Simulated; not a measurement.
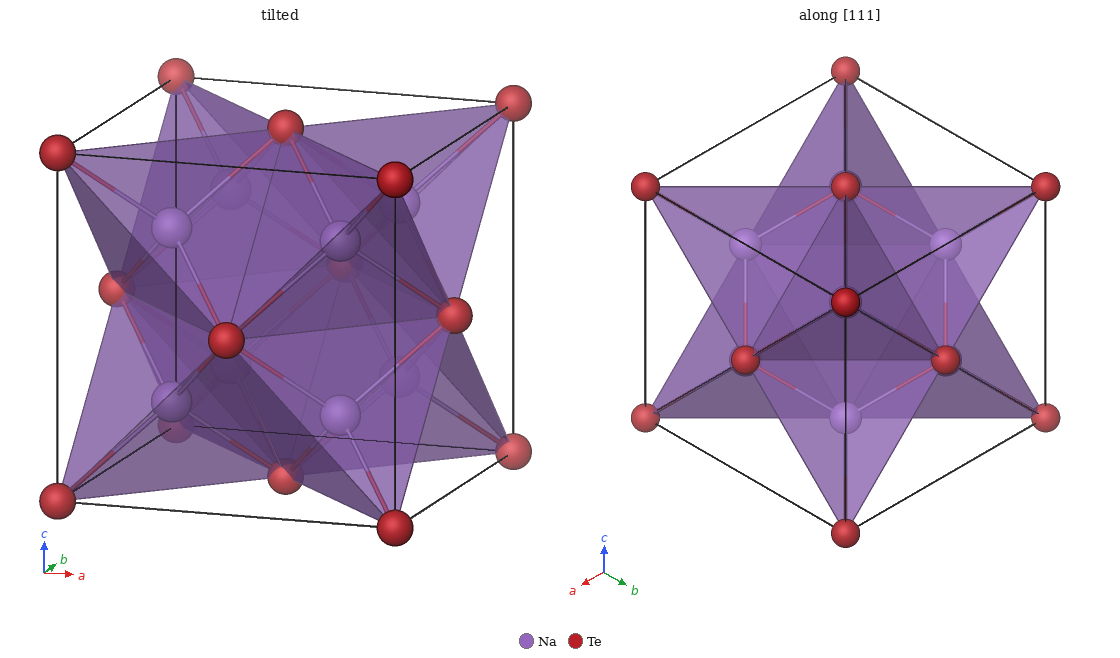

The image is a polyhedral drawing of a crystal, viewed slightly off an axis and along [111]. The conventional unit cell is drawn as a box.

What is this?

The compound is Na2Te. The symmetry is that of Fm-3m (No. 225), on a face-centred cubic lattice. The arrangement is known as antifluorite. With Z = 4, the cell contains 8 Na, 4 Te. The polyhedra are NaTe4 tetrahedra; they share corners and edges. Each Na atom is coordinated by four Te in a tetrahedral arrangement. Te bonds to eight Na in a cubic arrangement. The bonds build a three-dimensional framework.

The model was built from a structure as deposited in the Crystallography Open Database. The picture shows the end point of a geometry optimisation with the program, DFT, PBEsol, plane waves, PAW.

Time and hardware: the PBEsol relaxation behind this (3 atoms in its input) took 5.2 s (wall time) on 2 threads of Intel Xeon Platinum 8488C (Sapphire Rapids). The host was shared, and the program was a development build.
